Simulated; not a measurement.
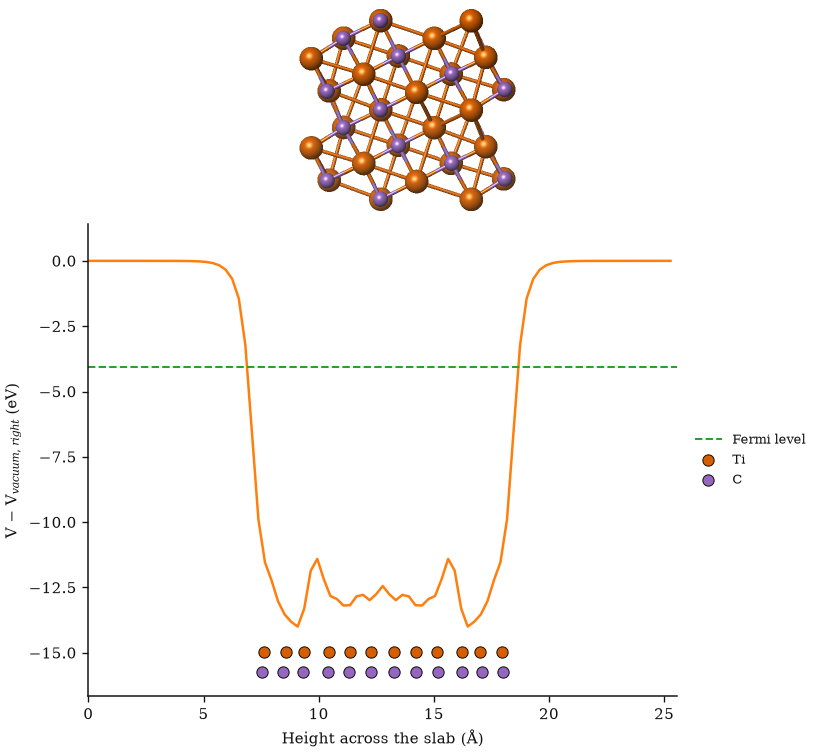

What does the plot show?

Plane-averaged electrostatic potential energy of an electron across the slab; circles at the bottom mark the heights of the atoms (positions after relaxation). The structure is drawn too. System: a (210) slab cut from TiC (Fm-3m), ended by TiC planes, 24 atoms in the cell. DFT PBEsol, scalar-relativistic, plane waves, PAW, no spin polarisation, 9×7×1 k mesh, 420 eV cutoff.

The work function is 4.07 eV, the same on both faces. The two vacuum levels agree, so the slab has no net dipole along its normal. The outermost atoms are 10.5 Å apart, which leaves 15.1 Å of vacuum in a cell 25.6 Å high.

Run time: the PBEsol relaxation behind this (24 atoms in its input) took 21 min (wall time) on 2 threads of Arm Neoverse V2, with a peak memory of 2 GiB. The host was shared, so the time is rough. The program was a development build.
